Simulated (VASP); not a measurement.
Optical-spectrum calculation, with input and output: FeS2 (part 2 of 4)

Continued. System: FeS2 (Pnnm, 6 atoms in the cell). Method: Kohn-Sham DFT of a periodic cell, PBE, VASP PAW PBE potentials, recommended, no spin polarisation (VASP 6.6.1); cutoff 420 eV, 6×5×8 k-mesh, Gaussian smearing of 0.02 eV. The structure derives from an entry of the Crystallography Open Database.

Geometry of the input (Å; fractional positions):
```
4.4400  0.0000  0.0000
0.0000  5.3900  0.0000
0.0000  0.0000  3.3700
Fe 0.0000  0.0000  0.0000
Fe 0.5000  0.5000  0.5000
S  0.2030  0.3750  0.0000
S  0.2970  0.8750  0.5000
S  0.7970  0.6250  0.0000
S  0.7030  0.1250  0.5000
```

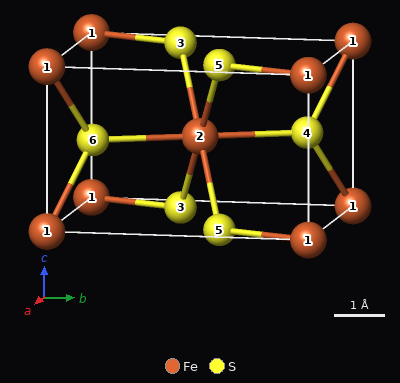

Figure 1. The input geometry (ball-and-stick view of the cell of the calculation, seen slightly off an axis; atoms are numbered from 1 in the order of the input).

### Parts of OUTCAR, continued
```
 k-point    24 :       0.5000    0.4000    0.1250
  band No.  band energies     occupation
      1      -7.1275      2.00000
      2      -7.1275      2.00000
      3      -5.5869      2.00000
      4      -5.5869      2.00000
      5       1.3027      2.00000
      6       1.3027      2.00000
      7       2.3823      2.00000
      8       2.3823      2.00000
      9       3.7712      2.00000
     10       3.7712      2.00000
     11       5.5089      2.00000
     12       5.5089      2.00000
     13       5.9830      2.00000
     14       5.9830      2.00000
     15       6.1183      2.00000
     16       6.1183      2.00000
     17       7.0793      2.00000
     18       7.0793      2.00000
     19       7.2788      2.00000
     20       7.2788      2.00000
     21       9.4187      0.00000
     22       9.4187      0.00000
     23       9.6588      0.00000
     24       9.6588      0.00000
     25      10.9294      0.00000
     26      10.9294      0.00000
     27      14.1894      0.00000
     28      14.1894      0.00000
     29      15.6838      0.00000
     30      15.6838      0.00000
     31      16.5908      0.00000
     32      16.5908      0.00000

 [... further k-points ...]

 [bands above 32 left out]

------------------------ aborting loop because EDIFF is reached ----------------------------------------

  FORCE on cell =-STRESS in cart. coord.  units (eV):
  Direction    XX          YY          ZZ          XY          YZ          ZX
  --------------------------------------------------------------------------------------
  -------------------------------------------------------------------------------------
  Total        0.2329797      0.9759111      0.7328628     -0.0000000      0.0000000      0.0000000
  in kB        4.6283596     19.3873837     14.5590021     -0.0000000      0.0000000      0.0000000
  external PRESSURE =      12.8582484 kB  Pullay stress =       0.0000000 kB

 VOLUME and BASIS-vectors are now :
 -----------------------------------------------------------------------------
  energy-cutoff  :      420.00
  volume of cell :       80.65
      direct lattice vectors                 reciprocal lattice vectors
     4.440000000  0.000000000  0.000000000     0.225225225  0.000000000  0.000000000
     0.000000000  5.390000000  0.000000000     0.000000000  0.185528757  0.000000000
     0.000000000  0.000000000  3.370000000     0.000000000  0.000000000  0.296735905

 POSITION                                       TOTAL-FORCE (eV/Angst)
 -----------------------------------------------------------------------------------
      0.00000      0.00000      0.00000        -0.000000      0.000000      0.000000
      2.22000      2.69500      1.68500        -0.000000      0.000000      0.000000
      0.90132      2.02125      0.00000         0.122978      0.087642      0.000000
      1.31868      4.71625      1.68500        -0.122978      0.087642      0.000000
      3.53868      3.36875      0.00000        -0.122978     -0.087642      0.000000
      3.12132      0.67375      1.68500         0.122978     -0.087642     -0.000000
 -----------------------------------------------------------------------------------
    total drift:                               -0.000000      0.000000      0.000000

  FREE ENERGIE OF THE ION-ELECTRON SYSTEM (eV)
  ---------------------------------------------------
  free  energy   TOTEN  =       -36.0957792394 eV

  energy  without entropy=      -36.0957792394  energy(sigma->0) =      -36.09577924

 electrical conductivity sigma (Mega S m-1) (frequency dependency in vasprun.xml)
  --------------------------------------------------------------------------------------
       0.000       0.000       0.000
       0.000       0.000       0.000
       0.000       0.000       0.000

  frequency dependent IMAGINARY DIELECTRIC FUNCTION (independent particle, no local field effects) density-density
     E(ev)      X         Y         Z        XY        YZ        ZX
  --------------------------------------------------------------------------------------------------------------
     0.00000     0.00000     0.00000     0.00000     0.00000     0.00000     0.00000
     0.59243     0.62482     0.45187     0.46177     0.00000     0.00000     0.00000
     1.18487     9.31581     4.85788     6.03435     0.00000     0.00000     0.00000
     1.77730    13.60021    11.62668     9.59485     0.00000     0.00000     0.00000
     2.36973    23.91109    27.52840    23.06816     0.00000     0.00000     0.00000
     2.96216    23.19915    25.04305    20.69804    -0.00000     0.00000     0.00000
     3.55460    16.06171    16.79179    15.26517    -0.00000     0.00000     0.00000
     4.14703    13.81440    12.84915    13.34226    -0.00000     0.00000     0.00000
     4.73946    10.87696    11.86145     8.01289     0.00000     0.00000     0.00000
     5.33190    12.05168     9.79669     6.82614    -0.00000     0.00000     0.00000
     5.92433     8.93631     7.80272     6.53514    -0.00000     0.00000     0.00000
     6.51676     7.46236     5.76167     5.28608    -0.00000     0.00000     0.00000
     7.10919     6.55012     4.68786     4.36794     0.00000     0.00000     0.00000
     7.70163     6.16127     4.73572     5.52819    -0.00000     0.00000     0.00000
     8.29406     5.42779     4.29723     4.87360    -0.00000     0.00000     0.00000
     8.88649     4.95293     5.60639     4.14185     0.00000     0.00000     0.00000
     9.47893     5.65347     6.72154     5.95843     0.00000     0.00000     0.00000
    10.07136     4.72659     7.51014     6.35506    -0.00000     0.00000     0.00000
    10.66379     4.00116     5.31201     7.04973    -0.00000     0.00000     0.00000
    11.25622     4.74152     5.19856     5.45839    -0.00000     0.00000     0.00000
    11.84866     3.54645     3.13464     4.73480    -0.00000     0.00000     0.00000
    12.44109     2.44228     2.62312     4.44155     0.00000     0.00000     0.00000
    13.03352     2.57396     3.06096     3.76501     0.00000     0.00000     0.00000
    13.62595     2.27357     2.60912     3.13436    -0.00000     0.00000     0.00000
    14.21839     1.77450     2.10101     2.65375    -0.00000     0.00000     0.00000
    14.81082     1.64535     1.89013     2.12581    -0.00000     0.00000     0.00000
    15.40325     1.29422     1.72712     1.90879     0.00000     0.00000     0.00000
    15.99569     1.15783     1.28090     1.46027    -0.00000     0.00000     0.00000
    16.58812     1.03106     1.14786     1.28340     0.00000     0.00000     0.00000
    17.18055     1.01893     0.88231     0.98867    -0.00000     0.00000     0.00000
    17.77298     0.76410     0.78401     0.85078     0.00000     0.00000     0.00000
    18.36542     0.61086     0.64846     0.70322     0.00000     0.00000     0.00000
    18.95785     0.63504     0.58496     0.74182     0.00000     0.00000     0.00000
    19.55028     0.56298     0.47495     0.50935     0.00000     0.00000     0.00000
    20.14272     0.51731     0.44126     0.42470    -0.00000     0.00000     0.00000
    20.73515     0.49892     0.45965     0.48619     0.00000     0.00000     0.00000
    21.32758     0.39424     0.37153     0.36550    -0.00000     0.00000     0.00000
    21.92001     0.36844     0.36240     0.37525    -0.00000     0.00000     0.00000
    22.51245     0.35723     0.31820     0.31305    -0.00000     0.00000     0.00000
    23.10488     0.32413     0.29964     0.25304     0.00000     0.00000     0.00000
    23.69731     0.30017     0.30171     0.25483    -0.00000     0.00000     0.00000
    24.28975     0.27120     0.25704     0.23682     0.00000     0.00000     0.00000
    24.88218     0.23386     0.21237     0.21147     0.00000     0.00000     0.00000
    25.47461     0.23034     0.18632     0.19382     0.00000     0.00000     0.00000
    26.06704     0.20003     0.17933     0.18488     0.00000     0.00000     0.00000
    26.65948     0.17679     0.16857     0.16806     0.00000     0.00000     0.00000
    27.25191     0.16554     0.15429     0.15726     0.00000     0.00000     0.00000
    27.84434     0.17243     0.15536     0.15846    -0.00000     0.00000     0.00000
    28.43678     0.16574     0.13618     0.15472    -0.00000     0.00000     0.00000
    29.02921     0.15890     0.11458     0.13803     0.00000     0.00000     0.00000
    29.62164     0.14114     0.11300     0.13637    -0.00000     0.00000     0.00000
    30.21407     0.13267     0.12395     0.13735    -0.00000     0.00000     0.00000
    30.80651     0.10529     0.09693     0.10877    -0.00000     0.00000     0.00000
    31.39894     0.09130     0.08052     0.09607    -0.00000     0.00000     0.00000
    31.99137     0.07152     0.07235     0.08282     0.00000     0.00000     0.00000
    32.58381     0.05328     0.05710     0.05811    -0.00000     0.00000     0.00000
    33.17624     0.04870     0.05517     0.05317    -0.00000     0.00000     0.00000
    33.76867     0.04175     0.05105     0.04460     0.00000     0.00000     0.00000
    34.36110     0.03645     0.04395     0.03414     0.00000     0.00000     0.00000
    34.95354     0.02921     0.03204     0.02983     0.00000     0.00000     0.00000
    35.54597     0.02444     0.02933     0.02407     0.00000     0.00000     0.00000
    36.13840     0.01987     0.02106     0.02576     0.00000     0.00000     0.00000
    36.73084     0.01930     0.01869     0.01984    -0.00000     0.00000     0.00000
    37.32327     0.01320     0.01610     0.01694    -0.00000     0.00000     0.00000
    37.91570     0.01502     0.01525     0.01412     0.00000     0.00000     0.00000
    38.50813     0.01251     0.01059     0.01484    -0.00000     0.00000     0.00000
    39.10057     0.01297     0.01217     0.01606    -0.00000     0.00000     0.00000
    39.69300     0.01159     0.01258     0.01301    -0.00000     0.00000     0.00000
    40.28543     0.01218     0.01038     0.01139    -0.00000     0.00000     0.00000
    40.87786     0.00909     0.01175     0.00980     0.00000     0.00000     0.00000
    41.47030     0.00907     0.00895     0.00855    -0.00000     0.00000     0.00000
    42.06273     0.00814     0.00841     0.00881    -0.00000     0.00000     0.00000
    42.65516     0.00690     0.00792     0.00929    -0.00000     0.00000     0.00000
    43.24760     0.00712     0.00776     0.00595    -0.00000     0.00000     0.00000
    43.84003     0.00510     0.00485     0.00538    -0.00000     0.00000     0.00000
    44.43246     0.00418     0.00362     0.00505     0.00000     0.00000     0.00000
    45.02489     0.00299     0.00297     0.00426    -0.00000     0.00000     0.00000
    45.61733     0.00292     0.00338     0.00361    -0.00000     0.00000     0.00000
    46.20976     0.00189     0.00257     0.00242    -0.00000     0.00000     0.00000
    46.80219     0.00171     0.00190     0.00190     0.00000     0.00000     0.00000
    47.39463     0.00171     0.00140     0.00170    -0.00000     0.00000     0.00000
    47.98706     0.00118     0.00117     0.00137    -0.00000     0.00000     0.00000
    48.57949     0.00113     0.00111     0.00120    -0.00000     0.00000     0.00000
    49.17192     0.00104     0.00104     0.00107    -0.00000     0.00000     0.00000
    49.76436     0.00099     0.00099     0.00101    -0.00000     0.00000     0.00000
    50.35679     0.00094     0.00095     0.00096    -0.00000     0.00000     0.00000
    50.94922     0.00090     0.00091     0.00092    -0.00000     0.00000     0.00000
    51.54166     0.00087     0.00087     0.00088    -0.00000     0.00000     0.00000
    52.13409     0.00083     0.00084     0.00085    -0.00000     0.00000     0.00000
    52.72652     0.00080     0.00080     0.00081    -0.00000     0.00000     0.00000
    53.31895     0.00077     0.00077     0.00078    -0.00000     0.00000     0.00000
    53.91139     0.00074     0.00074     0.00075    -0.00000     0.00000     0.00000
    54.50382     0.00071     0.00072     0.00072    -0.00000     0.00000     0.00000
    55.09625     0.00069     0.00069     0.00070    -0.00000     0.00000     0.00000
    55.68869     0.00066     0.00067     0.00067    -0.00000     0.00000     0.00000
    56.28112     0.00064     0.00064     0.00065    -0.00000     0.00000     0.00000
    56.87355     0.00062     0.00062     0.00063    -0.00000     0.00000     0.00000
    57.46598     0.00060     0.00060     0.00061    -0.00000     0.00000     0.00000
    58.05842     0.00058     0.00058     0.00059    -0.00000     0.00000     0.00000
    58.65085     0.00056     0.00056     0.00057    -0.00000     0.00000     0.00000

  frequency dependent      REAL DIELECTRIC FUNCTION (independent particle, no local field effects) density-density
     E(ev)        X           Y           Z          XY          YZ          ZX
  --------------------------------------------------------------------------------------------------------------
     0.00000    22.10622    20.74994    18.69199     0.00000     0.00000     0.00000
     0.59243    23.66762    21.91988    19.86077     0.00000     0.00000     0.00000
     1.18487    32.00299    27.26475    25.40891     0.00000     0.00000     0.00000
     1.77730    25.49738    30.01376    21.39848     0.00000     0.00000     0.00000
     2.36973    20.84882    19.83146    12.88248    -0.00000     0.00000     0.00000
     2.96216     5.38063     3.03265     8.20668    -0.00000     0.00000     0.00000
     3.55460     2.78743    -0.23458     3.78005    -0.00000     0.00000     0.00000
     4.14703    -0.52523    -1.62071    -2.39289    -0.00000     0.00000     0.00000
     4.73946    -0.01672    -0.60411    -1.30290     0.00000     0.00000     0.00000
     5.33190    -0.64894    -1.26056     0.46520    -0.00000     0.00000     0.00000
     5.92433    -1.00824    -2.45159    -0.51673    -0.00000     0.00000     0.00000
     6.51676    -0.95039    -1.29243     0.40418    -0.00000     0.00000     0.00000
     7.10919    -2.02612    -1.19926     0.63096    -0.00000     0.00000     0.00000
     7.70163    -0.50811     0.71882     1.35071     0.00000     0.00000     0.00000
     8.29406    -0.53303     1.01565     0.64894     0.00000     0.00000     0.00000
     8.88649    -0.17938     2.88226     1.82952     0.00000     0.00000     0.00000
     9.47893    -1.04686     0.20846     2.83309    -0.00000     0.00000     0.00000
    10.07136    -0.92595     0.38052     1.44747    -0.00000     0.00000     0.00000
    10.66379    -1.77650    -2.21353    -0.06695     0.00000     0.00000     0.00000
    11.25622    -1.49017    -3.10103    -1.88836    -0.00000     0.00000     0.00000
    11.84866    -2.32601    -2.70445    -1.26318     0.00000     0.00000     0.00000
    12.44109    -2.15944    -1.90386    -1.67091     0.00000     0.00000     0.00000
    13.03352    -1.92368    -1.86165    -1.53744     0.00000     0.00000     0.00000
    13.62595    -2.16461    -1.86420    -2.07245     0.00000     0.00000     0.00000
    14.21839    -1.74935    -1.80216    -2.03991    -0.00000     0.00000     0.00000
    14.81082    -1.79720    -1.71160    -2.02133     0.00000     0.00000     0.00000
    15.40325    -1.41165    -1.60396    -1.87512     0.00000     0.00000     0.00000
    15.99569    -1.32103    -1.47855    -1.85901     0.00000     0.00000     0.00000
    16.58812    -1.22833    -1.28820    -1.51864     0.00000     0.00000     0.00000
    17.18055    -1.06525    -1.30245    -1.41541     0.00000     0.00000     0.00000
    17.77298    -0.93120    -0.98808    -1.13449     0.00000     0.00000     0.00000
    18.36542    -0.75013    -0.92213    -1.03700     0.00000     0.00000     0.00000
    18.95785    -0.60338    -0.74691    -0.88700     0.00000     0.00000     0.00000
    19.55028    -0.55262    -0.61622    -0.75585     0.00000     0.00000     0.00000
    20.14272    -0.48772    -0.53863    -0.65745    -0.00000     0.00000     0.00000
    20.73515    -0.35615    -0.43317    -0.51585     0.00000     0.00000     0.00000
    21.32758    -0.28407    -0.32515    -0.44382    -0.00000     0.00000     0.00000
    21.92001    -0.22855    -0.26000    -0.28476     0.00000     0.00000     0.00000
    22.51245    -0.18646    -0.19507    -0.25987     0.00000     0.00000     0.00000
    23.10488    -0.08391    -0.12113    -0.21361     0.00000     0.00000     0.00000
    23.69731    -0.08650    -0.08177    -0.08344     0.00000     0.00000     0.00000
    24.28975    -0.02223    -0.07852    -0.05452     0.00000     0.00000     0.00000
    24.88218     0.00333    -0.00435    -0.02060     0.00000     0.00000     0.00000
    25.47461     0.06201     0.05426     0.03116     0.00000     0.00000     0.00000
    26.06704     0.11042     0.08999     0.07146     0.00000     0.00000     0.00000
    26.65948     0.12861     0.15573     0.13977     0.00000     0.00000     0.00000
    27.25191     0.19654     0.17775     0.17603     0.00000     0.00000     0.00000
    27.84434     0.23847     0.21969     0.21880    -0.00000     0.00000     0.00000
    28.43678     0.26464     0.22631     0.23721     0.00000     0.00000     0.00000
    29.02921     0.25580     0.27661     0.26850     0.00000     0.00000     0.00000
    29.62164     0.29138     0.31917     0.30012    -0.00000     0.00000     0.00000
    30.21407     0.32050     0.32058     0.31001    -0.00000     0.00000     0.00000
    30.80651     0.31820     0.34256     0.33341     0.00000     0.00000     0.00000
    31.39894     0.34696     0.35950     0.34842     0.00000     0.00000     0.00000
    31.99137     0.37148     0.38721     0.36394     0.00000     0.00000     0.00000
    32.58381     0.40236     0.41266     0.39344     0.00000     0.00000     0.00000
    33.17624     0.43309     0.43594     0.42421     0.00000     0.00000     0.00000
    33.76867     0.45637     0.46153     0.44664     0.00000     0.00000     0.00000
    34.36110     0.47378     0.47024     0.46737     0.00000     0.00000     0.00000
    34.95354     0.49932     0.49525     0.49473     0.00000     0.00000     0.00000
    35.54597     0.52019     0.51539     0.51405     0.00000     0.00000     0.00000
    36.13840     0.53844     0.53674     0.53255     0.00000     0.00000     0.00000
    36.73084     0.55446     0.55691     0.55209     0.00000     0.00000     0.00000
    37.32327     0.57293     0.57212     0.57078     0.00000     0.00000     0.00000
    37.91570     0.58971     0.58853     0.58519     0.00000     0.00000     0.00000
    38.50813     0.60730     0.60305     0.60211     0.00000     0.00000     0.00000
    39.10057     0.61989     0.62011     0.61493     0.00000     0.00000     0.00000
    39.69300     0.63487     0.63289     0.62848     0.00000     0.00000     0.00000
    40.28543     0.64557     0.64395     0.64036     0.00000     0.00000     0.00000
    40.87786     0.65538     0.65565     0.65229     0.00000     0.00000     0.00000
    41.47030     0.66895     0.66659     0.66414     0.00000     0.00000     0.00000
    42.06273     0.67791     0.67602     0.67529     0.00000     0.00000     0.00000
    42.65516     0.68721     0.68506     0.68374     0.00000     0.00000     0.00000
    43.24760     0.69696     0.69557     0.69183     0.00000     0.00000     0.00000
    43.84003     0.70584     0.70357     0.70293     0.00000     0.00000     0.00000
    44.43246     0.71360     0.71316     0.71102     0.00000     0.00000     0.00000
    45.02489     0.72263     0.72252     0.72026     0.00000     0.00000     0.00000
```

The VASP run behind this (6 atoms in its input) took 3.3 min on one MPI rank of Intel Xeon Platinum 8488C (Sapphire Rapids). The command was `mpirun -np 1 vasp_std > vasp.out`. The host was shared with other jobs, which can slow a run.
